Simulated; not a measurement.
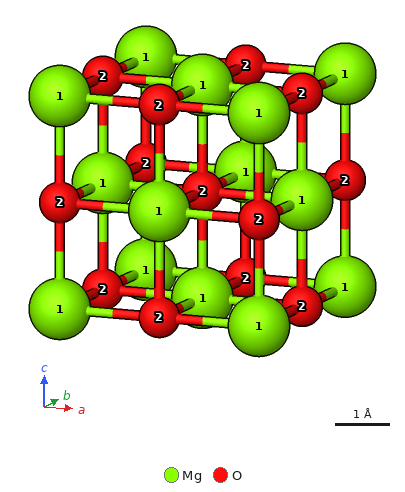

Figure 1. The input geometry (ball-and-stick view of the cell 4 times as large as that of the calculation, set on its symmetry axes, seen slightly off an axis; atoms are numbered from 1 in the order of the input). Near neighbours in the crystal (not all of them lie inside the picture): Mg has 6 O at 2.02 Å; O has 6 Mg at 2.02 Å.

**Geometry relaxation of MgO**

- system: MgO (2 atoms in the cell)
- method: DFT PBE, scalar-relativistic, plane waves, PAW, no spin polarisation

The structure derives from a Materials Project entry. It belongs to a series of runs on one base structure; here: relaxed at 30 GPa. Figures and captions count atoms from 1; the log counts them from 0 in places.

## Output
```
Engine: dft, x86_64-unknown-linux-gnu
Pseudopotentials: kind: paw
Pseudopotential: Mg, paw, valence charge 10, recommended cutoff 420 eV (normal), Mg.paw
Pseudopotential: O, paw, valence charge 6, recommended cutoff 420 eV (normal), O.paw
Functional definition: PBE
  parameter kappa = 0.804
  parameter beta = 0.06672455060314922
  exchange = pbe_x(kappa = kappa, mu = beta*pi^2/3)
  correlation = pbe_c(beta = beta)
Crystal: 2 atoms, lattice volume = 16.538 Å³
Basis set: ecut = 420 eV, 331 PW (Γ), exchange–correlation on 40×40×40 points (8 copies of the dense FFT grid, shifted against one another)
Bands: 12, of which v1, the nominal top of the filled ones, is band 8 counted from 1 (7 counted from 0)
Symmetry: 48 space group operations
Space group: Fm-3m (ITA 225), of the structure as read, at distance tolerance 2.5e-5 Å
k-points: 47 of 1000
Non-local potential: Mg, projectors of the file, l = 0: 3, l = 1: 2, l = 2: 1
Non-local potential: O, projectors of the file, l = 0: 2, l = 1: 2, l = 2: 1
PAW form: soft (Blöchl's): semilocal exchange-correlation on the pseudo side does not see the compensation charge
PAW one-centre angular grid: Mg, 110 points (default); XC on 64 Gauss nodes
PAW one-centre angular grid: O, 110 points (default); XC on 64 Gauss nodes
Initial density: superposition of atomic densities (neutral atoms: chi_scale 0, normalization atom), corrected by the library's trained network
Initial wavefunctions: pseudopotential atomic-orbital guess
Functional: x = pbe(κ = 0.804, μ = 0.2195149727645171), c = pbe(β = 0.06672455060314922)
SCF iter   1: F=—  HF=-2493.909600 eV  |F-HF|=—  |Δ(HF+E_count)|=         —  Δρ=1.61e-3  dr2=3.29e-4  ethr=1.77e-3  ⟨swp⟩=5.9  Hψ=3344  notcnv=0
preconditioner: auto → none  [insulator: Δε(μ)=6.004 eV  Ē_g=19.987 eV  σ=0.020 eV  W_gap=1.00  n_scr=8 (ndim 8)  ℏωp=25.8 eV  f_vac=0.000  D(μ)=0.00/eV (n_scr^D=0)  ε∞_Penn≈2.7]
SCF iter   2: F=—  HF=-2493.910223 eV  |F-HF|=—  |Δ(HF+E_count)|=   6.23e-4  Δρ=6.39e-4  dr2=2.09e-5  ethr=2.06e-6  ⟨swp⟩=3.1  Hψ=1510  notcnv=0
SCF iter   3: F=—  HF=-2493.910256 eV  |F-HF|=—  |Δ(HF+E_count)|=   3.30e-5  Δρ=2.66e-4  dr2=3.52e-6  ethr=1.30e-7  ⟨swp⟩=2.2  Hψ=762  notcnv=0
SCF iter   4: F=—  HF=-2493.910272 eV  |F-HF|=—  |Δ(HF+E_count)|=   1.61e-5  Δρ=8.45e-5  dr2=5.62e-7  ethr=2.20e-8  ⟨swp⟩=2.0  Hψ=940  notcnv=0
SCF iter   5: F=—  HF=-2493.910272 eV  |F-HF|=—  |Δ(HF+E_count)|=   7.92e-8  Δρ=4.47e-5  dr2=1.68e-7  ethr=3.52e-9  ⟨swp⟩=1.2  Hψ=590  notcnv=0
SCF iter   6: F=-2493.910272 eV  HF=-2493.910272 eV  |F-HF|=4.71e-10  |Δ(HF+E_count)|=   8.71e-8  Δρ=2.88e-6  dr2=6.36e-10  ethr=6.25e-10  ⟨swp⟩=8.5  Hψ=3534  notcnv=0
SCF 1 converged in 6 iterations: F = -2493.910272 eV  dr2 = 6.36e-10
  greatest PAW one-centre occupation: 1.000 electrons in one spin orbital (limit 2), on the Mg atom at site 0 (counted from 0), in its partial waves of l = 0
relax step   1: F+E_penalty+E_count = -2493.91027169 eV  Δ(F+E_penalty+E_count) = +0.000e0 eV  max|allowed force component| = 1.238e-29 eV/Å  Δτ_max = 0.0000 Å  P = +30.834 GPa  Ω = 16.538 Å³  (6 SCF iters, dr2 threshold 1.00e-7 eV, accepted)
Crystal: 2 atoms, lattice volume = 16.563 Å³
Initial density: handed on by an earlier stage of this run
Initial wavefunctions: those handed on with the density
iter 1 solved again at ethr=3.90e-8 eV; its pass at ethr=3.10e-3 eV (dr2=6.24e-6 eV) is discarded
SCF iter   1: F=—  HF=-2493.914812 eV  |F-HF|=—  |Δ(HF+E_count)|=         —  Δρ=2.16e-4  dr2=5.96e-6  ethr=3.90e-8  ⟨swp⟩=1.9  Hψ=3659  notcnv=0
preconditioner: auto → none  [insulator: Δε(μ)=6.001 eV  Ē_g=19.981 eV  σ=0.020 eV  W_gap=1.00  n_scr=8 (ndim 8)  ℏωp=25.8 eV  f_vac=0.000  D(μ)=0.00/eV (n_scr^D=0)  ε∞_Penn≈2.7]
SCF iter   2: F=—  HF=-2493.914825 eV  |F-HF|=—  |Δ(HF+E_count)|=   1.34e-5  Δρ=8.98e-5  dr2=7.55e-7  ethr=3.72e-8  ⟨swp⟩=2.0  Hψ=749  notcnv=0
SCF iter   3: F=-2493.914825 eV  HF=-2493.914825 eV  |F-HF|=2.74e-9  |Δ(HF+E_count)|=   2.47e-7  Δρ=2.42e-5  dr2=5.31e-8  ethr=1.25e-9  ⟨swp⟩=9.0  Hψ=3848  notcnv=0
SCF 2 converged in 3 iterations: F = -2493.914825 eV  dr2 = 5.31e-8
relax step   2: F+E_penalty+E_count = -2493.91482479 eV  Δ(F+E_penalty+E_count) = -4.553e-3 eV  max|allowed force component| = 4.930e-30 eV/Å  Δτ_max = 0.0000 Å  P = +30.433 GPa  Ω = 16.563 Å³  energy of the carried Pulay correction = -9.867e-5 eV  (3 SCF iters, dr2 threshold 2.00e-7 eV, accepted)
Crystal: 2 atoms, lattice volume = 16.589 Å³
iter 1 solved again at ethr=4.95e-8 eV; its pass at ethr=3.10e-3 eV (dr2=7.92e-6 eV) is discarded
SCF iter   1: F=—  HF=-2493.919671 eV  |F-HF|=—  |Δ(HF+E_count)|=         —  Δρ=2.41e-4  dr2=7.60e-6  ethr=4.95e-8  ⟨swp⟩=1.8  Hψ=3676  notcnv=0
preconditioner: auto → none  [insulator: Δε(μ)=5.983 eV  Ē_g=19.961 eV  σ=0.020 eV  W_gap=1.00  n_scr=8 (ndim 8)  ℏωp=25.8 eV  f_vac=0.000  D(μ)=0.00/eV (n_scr^D=0)  ε∞_Penn≈2.7]
SCF iter   2: F=—  HF=-2493.919684 eV  |F-HF|=—  |Δ(HF+E_count)|=   1.28e-5  Δρ=1.05e-4  dr2=9.52e-7  ethr=4.75e-8  ⟨swp⟩=2.0  Hψ=749  notcnv=0
SCF iter   3: F=-2493.919684 eV  HF=-2493.919684 eV  |F-HF|=2.56e-9  |Δ(HF+E_count)|=   2.83e-7  Δρ=3.41e-5  dr2=1.06e-7  ethr=1.25e-9  ⟨swp⟩=9.0  Hψ=3897  notcnv=0
SCF 3 converged in 3 iterations: F = -2493.919684 eV  dr2 = 1.06e-7
relax step   3: F+E_penalty+E_count = -2493.91968351 eV  Δ(F+E_penalty+E_count) = -4.859e-3 eV  max|allowed force component| = 5.851e-30 eV/Å  Δτ_max = 0.0000 Å  P = +30.000 GPa  Ω = 16.589 Å³  energy of the carried Pulay correction = -2.053e-4 eV  (3 SCF iters, dr2 threshold 2.00e-7 eV, accepted)
Initial wavefunctions: pseudopotential atomic-orbital guess (no wavefunctions were taken with the density)
iter 1 solved again at ethr=6.38e-8 eV; its pass at ethr=3.10e-3 eV (dr2=1.02e-5 eV) is discarded
SCF iter   1: F=—  HF=-2493.919888 eV  |F-HF|=—  |Δ(HF+E_count)|=         —  Δρ=4.03e-5  dr2=1.17e-7  ethr=6.38e-8  ⟨swp⟩=3.0  Hψ=4799  notcnv=0
preconditioner: auto → none  [insulator: Δε(μ)=5.985 eV  Ē_g=19.962 eV  σ=0.020 eV  W_gap=1.00  n_scr=8 (ndim 8)  ℏωp=25.8 eV  f_vac=0.000  D(μ)=0.00/eV (n_scr^D=0)  ε∞_Penn≈2.7]
SCF iter   2: F=—  HF=-2493.919904 eV  |F-HF|=—  |Δ(HF+E_count)|=   1.58e-5  Δρ=2.22e-5  dr2=2.86e-8  ethr=7.30e-10  ⟨swp⟩=2.0  Hψ=940  notcnv=0
SCF iter   3: F=—  HF=-2493.919904 eV  |F-HF|=—  |Δ(HF+E_count)|=   2.19e-8  Δρ=1.54e-5  dr2=3.00e-8  ethr=1.78e-10  ⟨swp⟩=2.4  Hψ=856  notcnv=0
SCF iter   4: F=—  HF=-2493.919904 eV  |F-HF|=—  |Δ(HF+E_count)|=   8.80e-9  Δρ=2.01e-6  dr2=4.72e-10  ethr=1.78e-10  ⟨swp⟩=2.0  Hψ=697  notcnv=0
SCF iter   5: F=-2493.919904 eV  HF=-2493.919904 eV  |F-HF|=1.00e-11  |Δ(HF+E_count)|=  1.93e-10  Δρ=2.84e-7  dr2=6.57e-12  ethr=1.00e-12  ⟨swp⟩=4.6  Hψ=2734  notcnv=0
SCF 4 converged in 5 iterations: F = -2493.919904 eV  dr2 = 6.57e-12
relax step   4: F+E_penalty+E_count = -2493.91990383 eV  Δ(F+E_penalty+E_count) = -2.203e-4 eV  max|allowed force component| = 4.388e-30 eV/Å  Δτ_max = 0.0000 Å  P = +30.022 GPa  Ω = 16.589 Å³  stress off target by 2.19e-2 GPa  SCF on the basis re-selected at this cell (its energy is not comparable with the rows above)  (5 SCF iters)
```

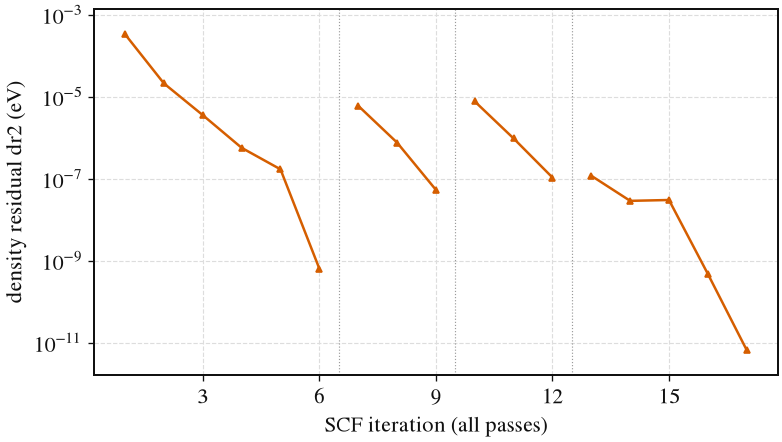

Figure 2. Convergence of the self-consistent field: density residual dr2 against the SCF iteration. The dotted lines part the SCF passes of the relaxation: geometry steps, rejected trials and re-solves on a re-selected basis. The passes take 6, 3, 3 and 5 iterations.

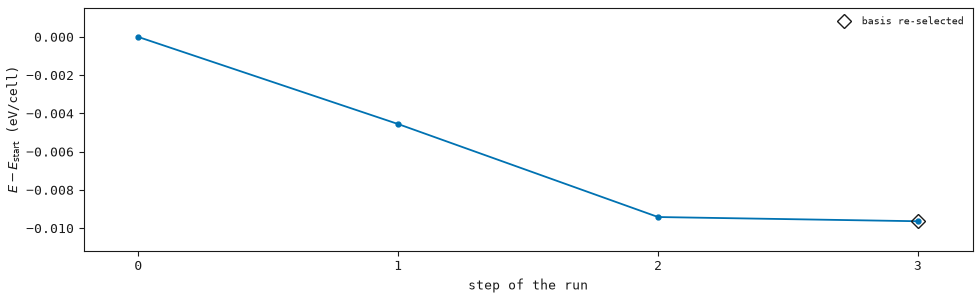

Figure 3. Progress of the relaxation, step by step (the first geometry is step 0 here and step 1 in the log). Over 2 geometry steps the energy falls by 9.4 meV per cell of the calculation. All forces vanish by symmetry, so only the cell relaxes. The pressure goes from 30.83 to 30.02 GPa. The atoms keep their places relative to the cell (all moves are under 0.005 Å). A last SCF at the same geometry on a re-selected plane-wave basis shifts the energy by −0.2 meV per cell of the calculation.

```
basis re-selected at this cell: Δ(F+E_penalty+E_count) = -2.203e-4 eV, ΔP = +0.021 GPa vs the last step (what re-selecting the basis moved, of the pressure what is left beyond the Pulay correction that the steps carried, after the strain that the cell walked since its last selection, with what the two solves' SCF thresholds leave and, on support functions, any second-order correction that the steps lacked; it is no measure of the basis error at this ecutwfc). This SCF's stress stands 2.19e-2 GPa from its target on what of the cell is left free (relax.cell.stress_tol is 8.00e-2 GPa) and its largest allowed force component is 4.39e-30 eV/Å (relax.f_tol is 8.00e-3 eV/Å): within both
SCF converged after 5 iterations
Free energy (F): -2493.919904 eV
Harris-Foulkes:  -2493.919904 eV  (|F-HF|=1.00e-11)
Internal energy: -2493.919904 eV  (E = F + TS)
E sigma→0 (E₀):  -2493.919904 eV
Fermi energy:    12.699678 eV
--- Per-component energies (eV) ---
  E_band       = -266.480451
  E_kinetic    = 259.574358
  E_local      = -1526.662198  (includes V_loc(G=0)·N_el)
  E_nonlocal   = 143.109999
  E_hartree    = 527.754008
  E_xc         = -106.438538
  E_vxc        = -136.500897  (∫ρ·V_xc dr)
  E_paw        = -449.802318  (= ΣΔE_a)
  E_vpaw       = -61.512324  (= ΣTr[D̂ρ^β])
  E_aug_tail   = 0.002532  (compensation charges beyond the density's cutoff)
  E_ewald      = -1341.457746
  E_smearing   = -0.000000  (= −TS)
  E_closure    = 0.000000  (closes the sum)
  Σ components = -2493.919904   (vs F -2493.919904, Δ=0.00e0)
--- Forces (eV/Å), atoms counted from 1 ---
  atom   1  Mg    -0.00000000     0.00000000    -0.00000000
  atom   2  O      0.00000000    -0.00000000    -0.00000000
  max |Σ_I F_I| component: 8.05e-30 eV/Å
--- Stress (GPa, compression-positive) ---
       30.021916      -0.000000      -0.000000
       -0.000000      30.021916      -0.000000
       -0.000000      -0.000000      30.021916
  P = ⅓ Tr σ = 30.0219 GPa (300.219 kbar)
--- Band table (eV; the first three rows and the last of 47) ---
  k-point 0: bands = ["-62.2025", "-28.9043", "-28.9043", "-28.9043", "-8.1936", "9.7075", "9.7075", "9.7075", "15.6918", "26.2060", "26.2060", "26.2060"]
  k-point 1: bands = ["-62.2010", "-28.9180", "-28.9056", "-28.9056", "-8.0590", "9.0328", "9.6250", "9.6250", "16.3052", "24.9107", "26.4897", "26.4897"]
  k-point 2: bands = ["-62.1971", "-28.9535", "-28.9088", "-28.9088", "-7.6875", "7.5942", "9.4166", "9.4166", "17.4751", "23.4353", "27.1216", "27.1216"]
  k-point 46: bands = ["-62.1818", "-28.9963", "-28.9742", "-28.9532", "-6.2085", "5.9709", "6.8617", "7.7585", "21.3482", "22.9077", "23.0449", "27.3374"]
--- Relaxed structure (3 steps of the walk, 3 accepted, 1 SCFs on fresh bases) ---
  F+E_penalty+E_count = -2493.91990383 eV   max|allowed force component| = 4.388e-30 eV/Å   (the final SCF, on the basis selected at the relaxed cell)
  cell:  # Å, volume = 16.5891 Å³
    - [-1.6337036580471485e-33, 2.0242502831212055, 2.0242502831212055]
    - [2.0242502831212055, -6.560291492353071e-34, 2.0242502831212055]
    - [2.0242502831212055, 2.0242502831212055, -6.592137567558668e-34]
  atoms:
    - { symbol: Mg, position: [2.0926741296732176e-37, -2.402699926682217e-37, -3.3327773177226083e-37] }
    - { symbol: O, position: [0.5, 0.5, 0.5] }
```

## Trajectory as extended XYZ (Å, eV, eV/Å), 4 frames, from step=1 to step=4
```
2
Lattice="0.0000 2.0222 2.0222 2.0222 0.0000 2.0222 2.0222 2.0222 0.0000" Properties=species:S:1:pos:R:3:forces:R:3 step=1 energy=-2493.91027 pressure_GPa=30.83
Mg    0.0000    0.0000    0.0000    0.0000   0.0000   0.0000
O     2.0222    2.0222    2.0222    0.0000   0.0000   0.0000
2
Lattice="0.0000 2.0232 2.0232 2.0232 0.0000 2.0232 2.0232 2.0232 0.0000" Properties=species:S:1:pos:R:3:forces:R:3 step=2 energy=-2493.91482 pressure_GPa=30.43
Mg    0.0000    0.0000    0.0000    0.0000   0.0000   0.0000
O     2.0232    2.0232    2.0232    0.0000   0.0000   0.0000
2
Lattice="0.0000 2.0242 2.0242 2.0242 0.0000 2.0242 2.0242 2.0242 0.0000" Properties=species:S:1:pos:R:3:forces:R:3 step=3 energy=-2493.91968 pressure_GPa=30.00
Mg    0.0000    0.0000    0.0000    0.0000   0.0000   0.0000
O     2.0242    2.0242    2.0242    0.0000   0.0000   0.0000
2
Lattice="0.0000 2.0242 2.0242 2.0242 0.0000 2.0242 2.0242 2.0242 0.0000" Properties=species:S:1:pos:R:3:forces:R:3 step=4 energy=-2493.91990 pressure_GPa=30.02
Mg    0.0000    0.0000    0.0000    0.0000   0.0000   0.0000
O     2.0242    2.0242    2.0242    0.0000   0.0000   0.0000
```

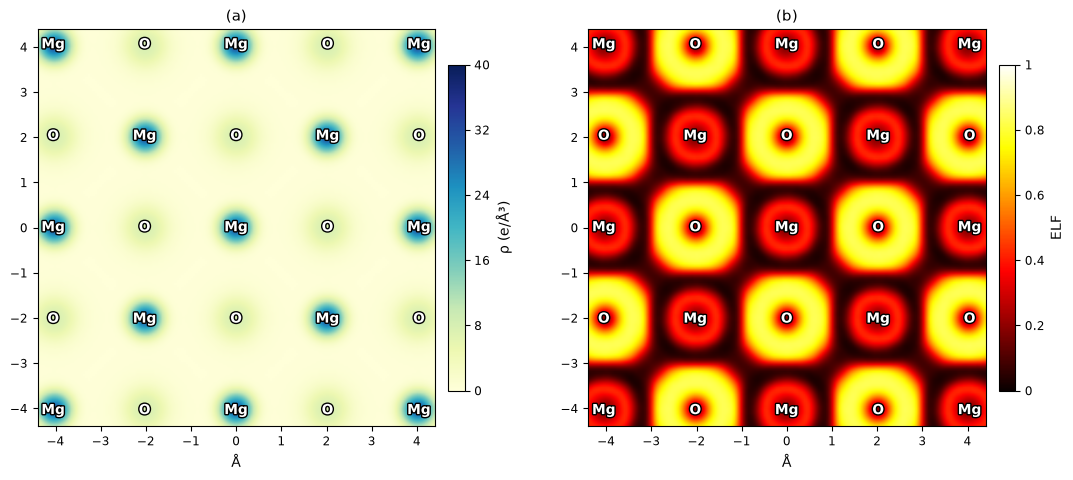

Figure 4. (a) valence pseudo-density; (b) ELF on the (010) plane of the conventional cell. The section cuts through Mg and O sites. Mg–O (2.02 Å): ρ is about 0.4 e/Å³ halfway; the ELF is about 0.30 at the midpoint. Away from the nuclei the density in this plane falls to 0.14 e/Å³ at its lowest. The fields are those of the smooth PAW valence density.

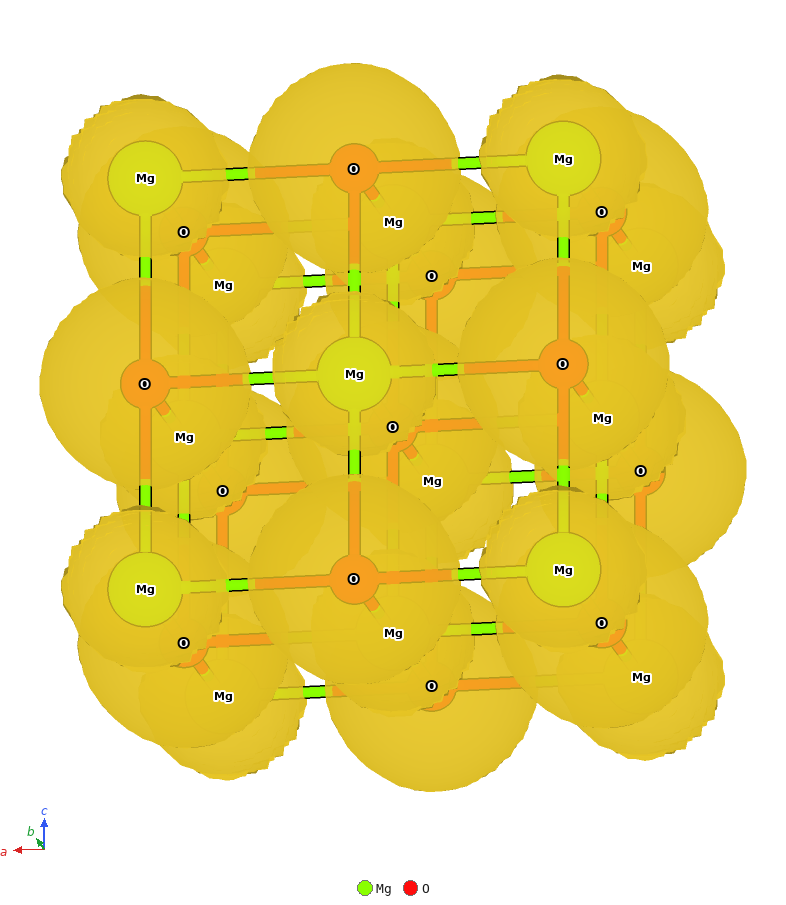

Figure 5. Isosurface of the valence charge density (pseudo) at 0.4 e/Å³ (yellow), seen at an oblique angle. Sticks mark near contacts. The outline is the cell set on symmetry axes. At this value the density breaks into separate islands; it holds about 85 % of the electrons treated as valence (semicore included). It is pinched off along the Mg–O (2.02 Å) contacts. On the grid the lowest density along these lines, outside the cores, is 0.33 e/Å³ (Mg–O, 2.02 Å).

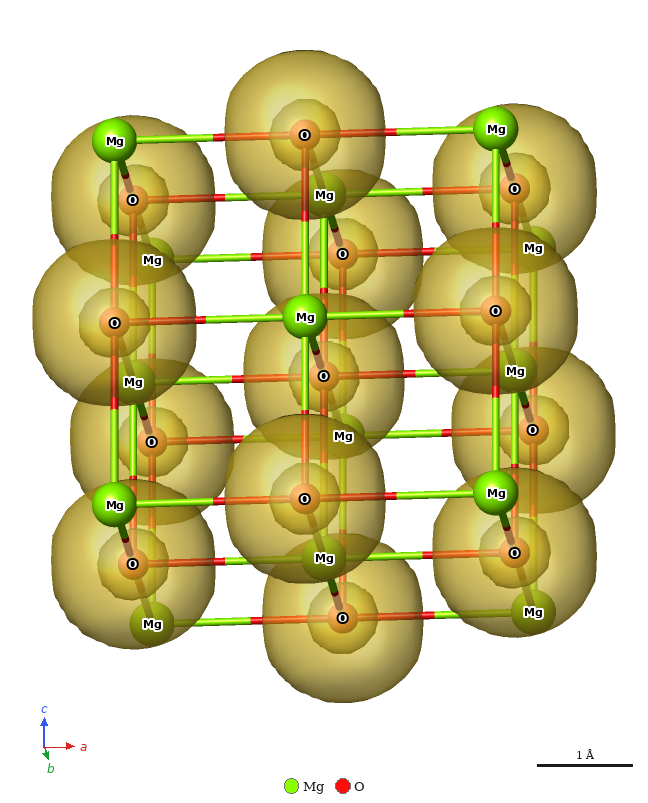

Figure 6. Isosurface of the ELF at 0.7 (yellow), seen at an oblique angle. Core shells and regions of very low density are left out. Sticks mark near contacts. The outline is the cell set on symmetry axes. Values along some short contacts: Mg–O (2.02 Å): the ELF is about 0.30 at the midpoint.

This output came from the following input.

## Input file
```yaml
crystal:
  lattice:
    - [0.0, 2.0221875937, 2.0221875937]
    - [2.0221875937, 0.0, 2.0221875937]
    - [2.0221875937, 2.0221875937, 0.0]
  atoms:
    - { symbol: Mg, position: [0.0, 0.0, 0.0] }
    - { symbol: O, position: [0.5, 0.5, 0.5] }
basis:
  ecutwfc: 420
kpoints:
  mp_grid: { grid: [10, 10, 10] }
hamiltonian:
  xc: pbe
scf:
  occupations: { method: gaussian, width: 0.02 }
output:
  forces: true
  stress: true
  eigenvalues: true
  write_density: true
  write_potential: true
  elf: true
  volumetric_format: npy
relax:
  adjacent_minimum: "off"
  f_tol: 0.008
  max_steps: 50
  cell: { stress_tol: 0.08, p_target: 30.0 }
```

Launched with:
```bash
dft run input.yaml --threads 1 --pin off --max-ram 2560MiB --backend cpu --events-out ev --progress --plain --runs-dir out
```

## Summary

| quantity | value |
| --- | --- |
| outcome | converged |
| space group (tolerance 0.01 Å) | Fm-3m (225) |
| electrons treated | 16 |
| free energy | −2493.9199 eV |
| Fermi energy | 12.700 eV |
| gap on the k-point mesh | 5.98 eV |
| pressure | 30.02 GPa |
| final volume | 16.59 Å³ |
| largest force (length of the vector) at the end | under 0.001 eV/Å |
| final cell | a = 2.863 Å, b = 2.863 Å, c = 2.863 Å, α = 60.00°, β = 60.00°, γ = 60.00° |
| hardware | 1 thread of Intel Xeon (Sapphire Rapids), 64 GiB of memory available, shared host |
| wall time | 2.1 s |
| peak memory | 0.34 GiB |

## Notes

The cell was relaxed to the target pressure of the input; what is minimised is then the enthalpy E + pV.
